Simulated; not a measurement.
# Single-point calculation of TiSi

TiSi (Cmmm, 8 atoms in the cell), computed with DFT PBEsol, scalar-relativistic, plane waves, PAW, no spin polarisation.

The structure derives from an entry of the Crystallography Open Database. It belongs to a series of runs on one base structure; here: mode 12 (228.4 1/cm) frozen in, largest displacement +0.075 A. Figures and captions count atoms from 1; the log counts them from 0 in places.

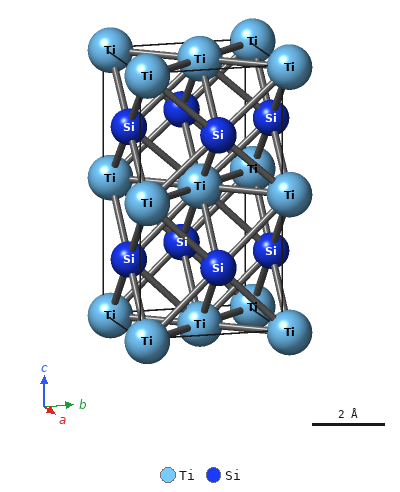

*The input geometry (ball-and-stick view of the cell of the calculation, set on other vectors, seen slightly off an axis). An atom can appear more than once, as a periodic image.*

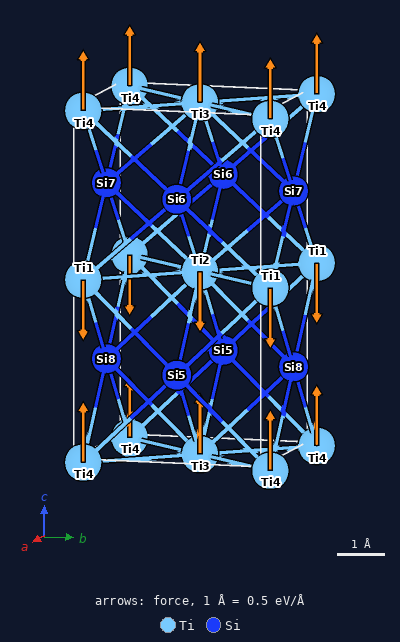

*Forces on the atoms as orange arrows (ball-and-stick view of the cell of the calculation, set on other vectors, seen slightly off an axis; atoms are numbered from 1 in the order of the input).*

The largest act on all 4 Ti atoms (0.67 eV/Å). The geometry is not a stationary point of this energy.

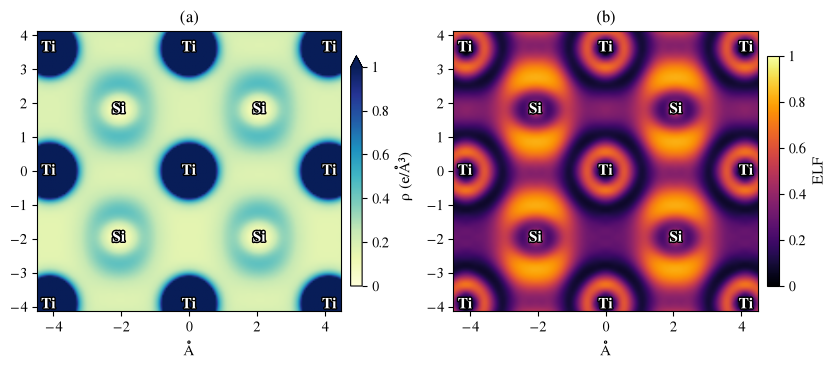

*(a) valence pseudo-density; (b) electron localisation function on the (100) plane of the conventional cell.*

Ti–Si (2.76 Å): ρ is about 0.25 e/Å³ halfway; the ELF is about 0.35 at the midpoint. Ti–Si (2.86 Å): the density is about 0.22 e/Å³ at the midpoint; the ELF is about 0.35 at the midpoint. Away from the nuclei the density in this plane falls to 0.15 e/Å³ at its lowest. The strong features right at Ti lie inside the PAW spheres (semicore, d or f shells) and say nothing about bonding. The plotted fields are those of the smooth pseudo-waves, so they aren't physical inside the PAW spheres.

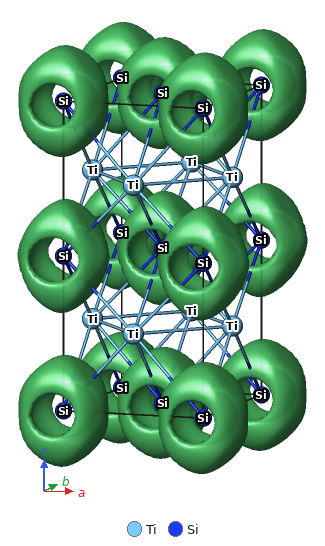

*Isosurface of the electron localisation function at 0.65 (green), seen at an oblique angle. Only the valence region is drawn (cores and ρ < 0.01 e/Å³ removed). Sticks mark near contacts. The outline is the cell set on symmetry axes.*

Profiles from the grid: Ti–Si (2.56 Å): the ELF is about 0.35 at the midpoint. Ti–Ti (2.74 Å): the ELF is about 0.30 at the midpoint; no localised pair between them.

The input and output of the run follow.

## Input file
```yaml
crystal:
  lattice:
    - [3.600791691, 0.0, 0.0]
    - [0.0, 7.5785650265, 0.0]
    - [0.0, 0.0, 4.1428981957]
  atoms:
    - { symbol: Ti, position: [0.0, 0.4901036674, 0.05075] }
    - { symbol: Ti, position: [0.5, 0.4901036674, 0.55075] }
    - { symbol: Ti, position: [0.5, 0.0098963326, 0.55075] }
    - { symbol: Ti, position: [0.0, 0.0098963326, 0.05075] }
    - { symbol: Si, position: [0.0, 0.75, 0.55075] }
    - { symbol: Si, position: [0.0, 0.25, 0.55075] }
    - { symbol: Si, position: [0.5, 0.25, 0.05075] }
    - { symbol: Si, position: [0.5, 0.75, 0.05075] }
basis:
  ecutwfc: 420
kpoints:
  mp_grid: { grid: [12, 6, 10] }
hamiltonian:
  xc: pbesol
scf:
  occupations: { method: gaussian, width: 0.15 }
output:
  forces: true
  stress: true
  eigenvalues: true
  write_density: true
  write_potential: true
  elf: true
  volumetric_format: npy
```

Launched with:
```bash
dft run input.yaml --threads 2 --pin off --max-ram 5120MiB --backend cpu --events-out ev --progress --plain --runs-dir out
```

## What the program printed
```
Engine: dft, aarch64-unknown-linux-gnu
Pseudopotentials: kind: paw
Pseudopotential: Ti, paw, valence charge 12, recommended cutoff 420 eV (normal), Ti.paw
Pseudopotential: Si, paw, valence charge 4, recommended cutoff 420 eV (normal), Si.paw
Functional definition: PBEsol
  exchange = pbesol_x
  correlation = pbesol_c
Crystal: 8 atoms, lattice volume = 113.055 Å³
Basis set: ecut = 420 eV, 2177 PW (Γ), exchange–correlation on 50×108×60 points (8 copies of the dense FFT grid, shifted against one another)
Bands: 40, of which v1, the nominal top of the filled ones, is band 32 counted from 1 (31 counted from 0)
Symmetry: 16 space group operations
Space group: Cmmm (ITA 65), of the structure as read, at distance tolerance 4.8e-5 Å
k-points: 168 of 720
Non-local potential: Ti, projectors of the file, l = 0: 3, l = 1: 2, l = 2: 3, l = 3: 1
Non-local potential: Si, projectors of the file, l = 0: 2, l = 1: 2, l = 2: 2
PAW form: soft (Blöchl's): semilocal exchange-correlation on the pseudo side does not see the compensation charge
PAW frozen core: Ti, regenerated for the run's functional, and the local potential with it (the file was generated under x = pbe(κ = 0.804, μ = 0.2195149727645171), c = pbe(β = 0.06672455060314922))
PAW frozen core: Si, regenerated for the run's functional, and the local potential with it (the file was generated under x = pbe(κ = 0.804, μ = 0.2195149727645171), c = pbe(β = 0.06672455060314922))
PAW one-centre angular grid: Ti, 590 points (default); XC on 64 Gauss nodes
PAW one-centre angular grid: Si, 110 points (default); XC on 64 Gauss nodes
Initial density: superposition of atomic densities (neutral atoms: chi_scale 0, normalization atom), corrected by the library's trained network
Initial wavefunctions: pseudopotential atomic-orbital guess
Functional: x = pbesol(κ = 0.804, μ = 0.12345679012345678), c = pbesol(β = 0.046)
SCF iter   1: F=—  HF=-12386.470518 eV  |F-HF|=—  |Δ(HF+E_count)|=         —  Δρ=6.47e-3  dr2=3.32e-2  ethr=1.77e-3  ⟨swp⟩=5.9  Hψ=27693  notcnv=0
preconditioner: auto → Kerker (q_TF=auto, 2.481 Å⁻¹)  [metal: Δε(μ)=0.003 eV  Ē_g=5.344 eV  σ=0.150 eV  W_gap=0.01  n_scr=36 (ndim 8)  ℏωp=19.8 eV  f_vac=0.000  D(μ)=4.40/eV (n_scr^D=38)]
SCF iter   2: F=—  HF=-12386.461395 eV  |F-HF|=—  |Δ(HF+E_count)|=   9.12e-3  Δρ=2.88e-3  dr2=7.78e-3  ethr=5.20e-5  ⟨swp⟩=2.7  Hψ=12688  notcnv=0  defer=21
SCF iter   3: F=—  HF=-12386.459635 eV  |F-HF|=—  |Δ(HF+E_count)|=   1.76e-3  Δρ=8.15e-4  dr2=9.76e-4  ethr=1.22e-5  ⟨swp⟩=2.8  Hψ=11101  notcnv=0  defer=21
SCF iter   4: F=—  HF=-12386.459430 eV  |F-HF|=—  |Δ(HF+E_count)|=   2.05e-4  Δρ=7.37e-5  dr2=1.06e-5  ethr=1.52e-6  ⟨swp⟩=2.1  Hψ=8556  notcnv=0  defer=21
SCF iter   5: F=—  HF=-12386.459583 eV  |F-HF|=—  |Δ(HF+E_count)|=   1.53e-4  Δρ=2.13e-5  dr2=6.70e-7  ethr=1.65e-8  ⟨swp⟩=2.1  Hψ=9216  notcnv=0  defer=24
SCF iter   6: F=-12386.459583 eV  HF=-12386.459583 eV  |F-HF|=2.01e-8  |Δ(HF+E_count)|=   6.09e-8  Δρ=3.45e-6  dr2=2.90e-8  ethr=1.56e-10  ⟨swp⟩=12.2  Hψ=42150  notcnv=0
SCF 1 converged in 6 iterations: F = -12386.459583 eV  dr2 = 2.90e-8
  greatest PAW one-centre occupation: 0.999 electrons in one spin orbital (limit 2), on the Ti atom at site 3 (counted from 0), in its partial waves of l = 0
SCF converged after 6 iterations
Free energy (F): -12386.459583 eV
Harris-Foulkes:  -12386.459583 eV  (|F-HF|=2.01e-8)
Internal energy: -12386.409720 eV  (E = F + TS)
E sigma→0 (E₀):  -12386.434651 eV
Entropy (-TS):   -0.049863 eV (-6.233 meV/atom)
Fermi energy:    13.847623 eV
--- Per-component energies (eV) ---
  E_band       = -480.108705
  E_kinetic    = 1273.204009
  E_local      = -3800.135085  (includes V_loc(G=0)·N_el)
  E_nonlocal   = 141.438318
  E_hartree    = 1644.734329
  E_xc         = -616.713919
  E_vxc        = -688.170446  (∫ρ·V_xc dr)
  E_paw        = -6088.030576  (= ΣΔE_a)
  E_vpaw       = -695.913027  (= ΣTr[D̂ρ^β])
  E_aug_tail   = 0.000517  (compensation charges beyond the density's cutoff)
  E_ewald      = -4941.591092
  E_core_change = 0.683780  (= ΣΔE_core)
  E_smearing   = -0.049863  (= −TS)
  E_closure    = 0.000000  (closes the sum)
  Σ components = -12386.459583   (vs F -12386.459583, Δ=0.00e0)
--- Forces (eV/Å), atoms counted from 1 ---
  atom   1  Ti    -0.00000000     0.67042591     0.00000000
  atom   2  Ti     0.00000000     0.67042591     0.00000000
  atom   3  Ti    -0.00000000    -0.67042591     0.00000000
  atom   4  Ti     0.00000000    -0.67042591     0.00000000
  atom   5  Si     0.00000000    -0.00000000     0.00000000
  atom   6  Si     0.00000000     0.00000000     0.00000000
  atom   7  Si     0.00000000     0.00000000     0.00000000
  atom   8  Si     0.00000000    -0.00000000     0.00000000
  max |Σ_I F_I| component: 2.22e-16 eV/Å
--- Stress (GPa, compression-positive) ---
        0.718609       0.000000       0.000000
        0.000000       0.106359       0.000000
        0.000000       0.000000       0.703013
  P = ⅓ Tr σ = 0.5093 GPa (5.093 kbar)
--- Band table (eV; the first three rows and the last of 168) ---
  k-point 0: bands = ["-42.5421", "-42.5397", "-42.3766", "-42.3748", "-19.1403", "-19.1346", "-19.1271", "-19.0744", "-19.0627", "-19.0580", "-18.9465", "-18.9148", "-18.6125", "-18.6103", "-18.4954", "-18.4935", "1.8709", "3.2577", "7.2023", "7.9953", "8.8329", "9.8483", "10.1056", "10.2648", "10.9373", "11.2715", "11.9822", "12.2308", "12.4785", "12.5873", "12.8777", "12.9025", "13.4320", "14.4308", "14.5475", "15.5499", "15.6086", "16.0470", "16.2520", "16.3753"]
  k-point 1: bands = ["-42.5380", "-42.5356", "-42.3807", "-42.3789", "-19.1260", "-19.1226", "-19.1203", "-19.0704", "-19.0520", "-19.0474", "-18.9508", "-18.9186", "-18.6239", "-18.6216", "-18.5129", "-18.5107", "1.9599", "3.3228", "7.3020", "7.5982", "8.3200", "9.8784", "10.1676", "10.3323", "11.3490", "11.6201", "11.9557", "12.2812", "12.6305", "12.7767", "12.8183", "12.9769", "13.4771", "14.3668", "14.4612", "15.5114", "15.5449", "15.9171", "16.1941", "16.3471"]
  k-point 2: bands = ["-42.5263", "-42.5240", "-42.3925", "-42.3906", "-19.1094", "-19.0842", "-19.0784", "-19.0590", "-19.0209", "-19.0165", "-18.9633", "-18.9299", "-18.6568", "-18.6544", "-18.5629", "-18.5601", "2.2246", "3.5180", "6.7438", "7.3781", "7.5928", "9.9356", "10.4653", "10.5332", "11.5633", "11.8938", "12.4259", "12.5350", "12.7432", "12.8421", "13.1978", "13.5395", "13.6098", "13.8965", "14.5589", "15.3618", "15.3639", "15.4136", "15.8652", "16.0345"]
  k-point 167: bands = ["-42.4555", "-42.4555", "-42.4545", "-42.4545", "-19.2070", "-19.2070", "-19.2033", "-19.2033", "-19.0152", "-19.0152", "-18.9995", "-18.9995", "-18.5049", "-18.5049", "-18.5038", "-18.5038", "5.8275", "5.8275", "6.0984", "6.0984", "7.8327", "7.8327", "8.0474", "8.0474", "11.0129", "11.0129", "11.0323", "11.0323", "12.7172", "12.7172", "12.8227", "12.8227", "15.5539", "15.5539", "15.6029", "15.6029", "15.9684", "15.9684", "15.9939", "15.9939"]
```

## Results in brief

| quantity | value |
| --- | --- |
| outcome | converged |
| space group (tolerance 0.01 Å) | Cmmm (65) |
| electrons treated | 64 |
| free energy | −12386.4596 eV |
| Fermi energy | 13.848 eV |
| gap on the k-point mesh | none (metallic) |
| pressure | 0.51 GPa |
| largest force (length of the vector) | 0.670 eV/Å |
| hardware | 2 threads of Arm Neoverse V2, 24 GiB of memory available, shared host |
| wall time | 25 s (CPU time 49 s) |
| peak memory | 0.75 GiB |
